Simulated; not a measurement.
## Electronic structure of Ti$_{3}$C$_{2}$ in real space

Input file:

```
crystal:
  lattice:
    - [3.0420899207, 0.0, 0.0]
    - [-1.5210449603, 2.6345271519, 0.0]
    - [0.8990789638, 0.0, 14.984649396]
  atoms:
    - { symbol: Ti, position: [0.3699695349, 0.6666209221, 0.8435807568] }
    - { symbol: Ti, position: [0.7033486128, 0.3333790779, 0.3435807568] }
    - { symbol: Ti, position: [0.6300304651, 0.3333790779, 0.1564192432] }
    - { symbol: Ti, position: [0.2966513872, 0.6666209221, 0.6564192432] }
    - { symbol: Ti, position: [0.0, 0.0, 0.0] }
    - { symbol: Ti, position: [0.0, 0.0, 0.5] }
    - { symbol: C, position: [0.6861705853, 0.3334748394, 0.9142983503] }
    - { symbol: C, position: [0.3526957459, 0.6665251606, 0.4142983503] }
    - { symbol: C, position: [0.6473042541, 0.3334748394, 0.5857016497] }
    - { symbol: C, position: [0.3138294147, 0.6665251606, 0.0857016497] }
basis:
  ecutwfc: 420
kpoints:
  mp_grid: { grid: [12, 12, 4] }
hamiltonian:
  xc: pbesol
scf:
  occupations: { method: gaussian, width: 0.1 }
output:
  forces: true
  stress: true
  eigenvalues: true
  write_density: true
  write_potential: true
  elf: true
  volumetric_format: npy
relax:
  adjacent_minimum: "off"
  f_tol: 0.008
  max_steps: 40
```

Launched as:

```sh
dft run input.yaml --threads 2 --pin off --max-ram 5120MiB --backend cpu --events-out ev --progress --plain --runs-dir out
```

Below, planes, directions and counts refer to the conventional cell (a = 3.04 Å, b = 5.27 Å, c = 15.01 Å, α = 90.00°, β = 93.43°, γ = 90.00°).

The fields are those of the run's last geometry, not of the input's.

Space group C2/c; a cell that goes back to a database of computed crystals (as listed there, or changed since), not necessarily the ambient phase; computed without spin polarisation.

All numbers below come from DFT PBEsol, scalar-relativistic, plane waves, PAW.

The density is the valence pseudo-density of a PAW calculation; it isn't the true density close to the nuclei.

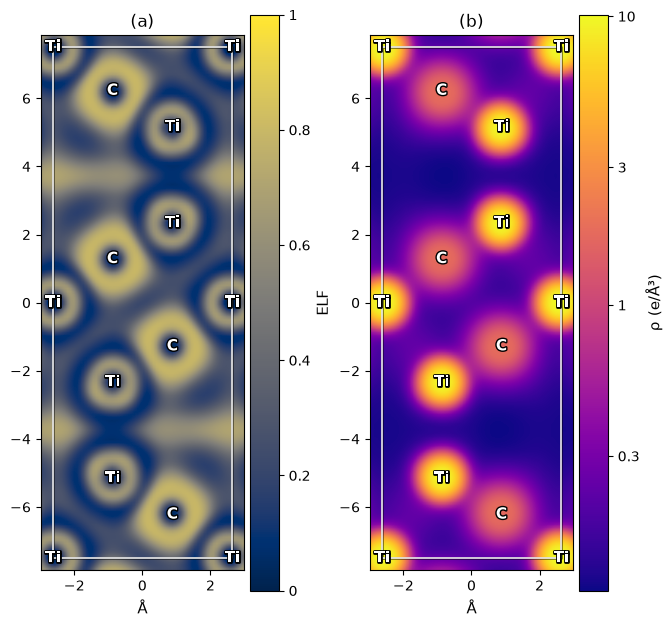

Figure 1. (a) ELF; (b) valence pseudo-density on the (100) plane of the conventional cell.

Question: Describe what can be read from this map.

Answer: Atoms in the plane: Ti and C.
Ti–C (2.05 Å): ρ is about 0.65 e/Å³ halfway; the ELF peaks at about 0.75 in the valence shell of C, 0.7 Å from its nucleus, and is about 0.30 at the midpoint.
Ti–Ti (2.84 Å): the density is about 0.13 e/Å³ at the midpoint; the ELF is about 0.10 at the midpoint: no localised pair shows between them.
Ti–C (2.18 Å): ρ is about 0.49 e/Å³ halfway; the ELF peaks at about 0.80 in the valence shell of C, 0.7 Å from its nucleus, and is about 0.25 at the midpoint.
Ti–Ti (2.93 Å): ρ at the midpoint is about 0.23 e/Å³; the ELF is about 0.20 at the midpoint; no shared electron pair shows on this line.
Between the atoms the lowest density in this plane is 0.1 e/Å³.
The features right at Ti lie inside the PAW spheres, where the map follows smoothed inner orbitals and isn't to be read closely.

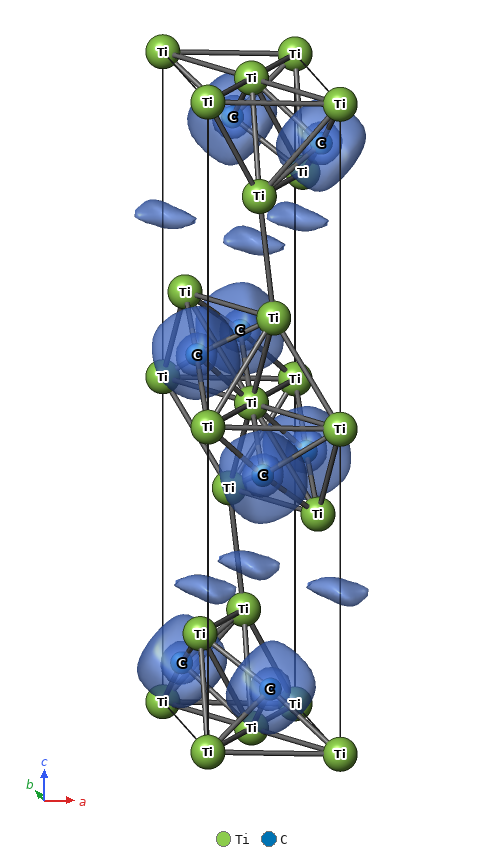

Figure 2. Isosurface of the electron localisation function at 0.65 (blue), seen slightly off an axis. Core shells and regions of very low density are left out. Sticks mark near contacts.

Question: Where are the electrons localised?

Answer: The ELF exceeds this value in eight regions wrapped around C (the valence shell of each) and four pockets between the atoms, centred on no nucleus (multi-centre or interstitial), counted in one cell of 20 atoms. Regions shared between cells count once. Profiles from the grid: Ti–C (2.04 Å): the ELF peaks at about 0.75 in the valence shell of C, 0.7 Å from its nucleus, and is about 0.30 at the midpoint.

Question: Does the calculation make it a metal, or give it a gap?

Answer: It is metallic or semimetallic at this level of theory: no gap opens.

Time and hardware: the PBEsol relaxation behind this (10 atoms in its input) took 2.6 min of wall time on 2 threads of AMD EPYC 7R43 (Zen 3), with a peak memory of 1 GiB. The host was shared, so the time is rough. The program was a development build.
